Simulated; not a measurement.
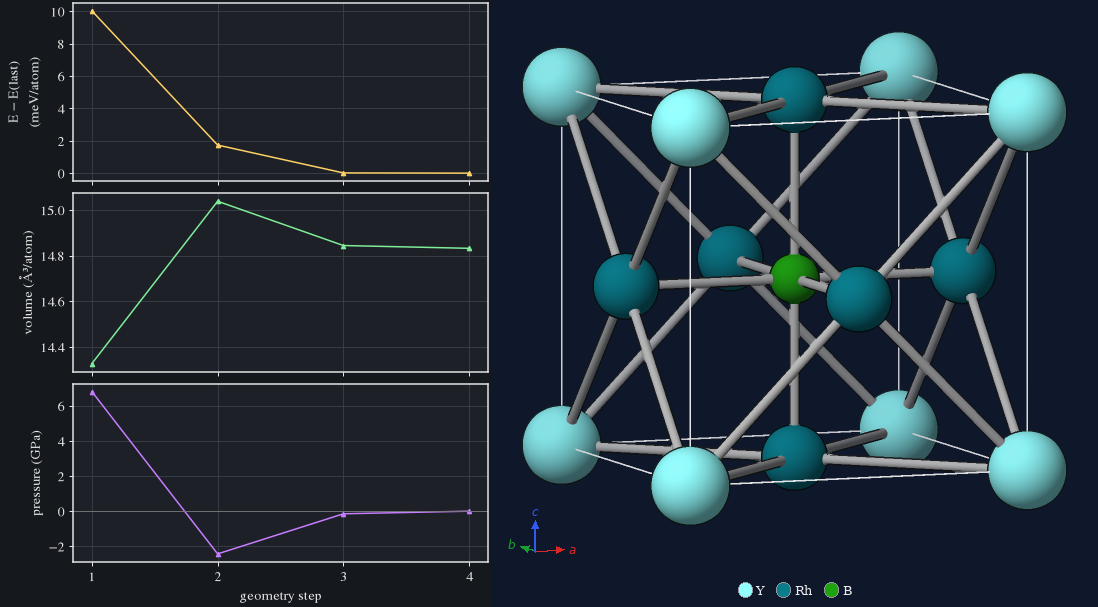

Beside the plot: the structure at the start.

History of a geometry optimisation. YBRh3 (Pm-3m, 5 atoms in the cell); DFT, PAW plane waves, PBE; cutoff 420 eV, 8×8×8 k-mesh, Fermi–Dirac smearing of 0.1 eV. Atoms and cell relax. A closing SCF on a freshly chosen basis isn't drawn.

The optimisation met its thresholds at geometry 4, counting the start as the first. The energy fell by about 10 meV/atom from the first step to the last. All forces vanish by symmetry, so only the cell moves. The volume grows from 14.33 to 14.83 Å³ per atom (+3.5 %), overshooting to 15.04 at step 2, as the pressure goes from 6.8 GPa to about 0 GPa.

Cost: the run behind this (5 atoms in its input) took 57 s on 2 threads of Intel Xeon Platinum 8175M (Skylake/Cascade Lake), with a peak memory of 0.52 GiB. The host was shared with other jobs. The program was a development build.
